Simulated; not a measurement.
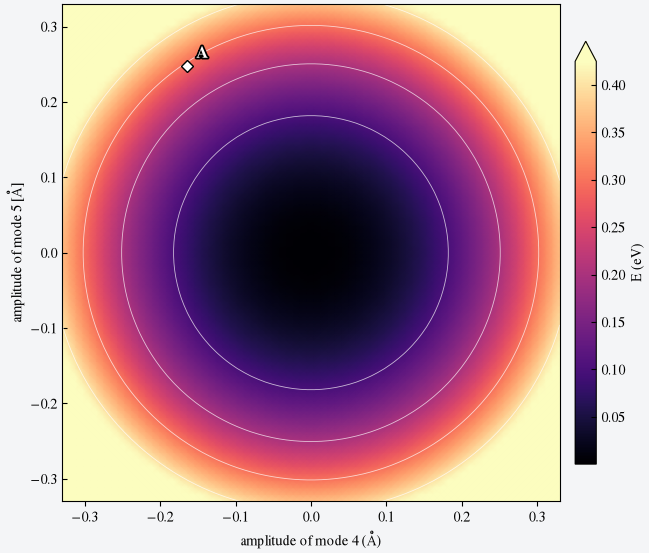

Ge (P6_3/mmc, No. 194; 8 atoms in the cell). The energy is mapped over two normal modes frozen in (zone-centre modes of the 8-atom cell of this scan, which folds in the wave vector (0, 1/2, 0) of the primitive cell). First axis: amplitude of mode 4 (51 cm⁻¹), largest displacement. Second axis: amplitude of mode 5 (51 cm⁻¹), largest displacement. Nothing is relaxed (the cell and all other modes fixed). Grid: 9 × 9 points; 25 points were computed and 56 follow by symmetry. Points are written as (first, second). Energies: eV per cell, counted from the lowest grid point. 48 points of the grid have a gap on the k-mesh. Level of theory: DFT PBEsol, scalar-relativistic, plane waves, PAW. Settings: cutoff 420 eV, k-mesh 10×6×6 in the order of the run's cell vectors, gaussian smearing 0.15 eV, no spin polarisation.

Drawn: a smooth colour map with a few white contour lines, one colour for all values above the top of the scale, the point A. Between grid points the surface is interpolated.

Is A at rest? If not, where is it pushed?

A, at (−0.165 Å, 0.247 Å), is not a stationary point. The computed force is 1.2 eV for each Å towards larger values of the first coordinate and 1.8 eV for each Å towards smaller values of the second coordinate.

PAW datasets: the set soft_1.

Time and hardware: a run of the calculation behind this (8 atoms in its input) took 22 min of wall time on 4 threads of Arm Neoverse V1. The command was `dft run input.yaml --threads 4 --pin off --max-ram 8192MiB --backend cpu --events-out ev --progress --plain --runs-dir out`. The host was shared with other jobs. The program was a development build.
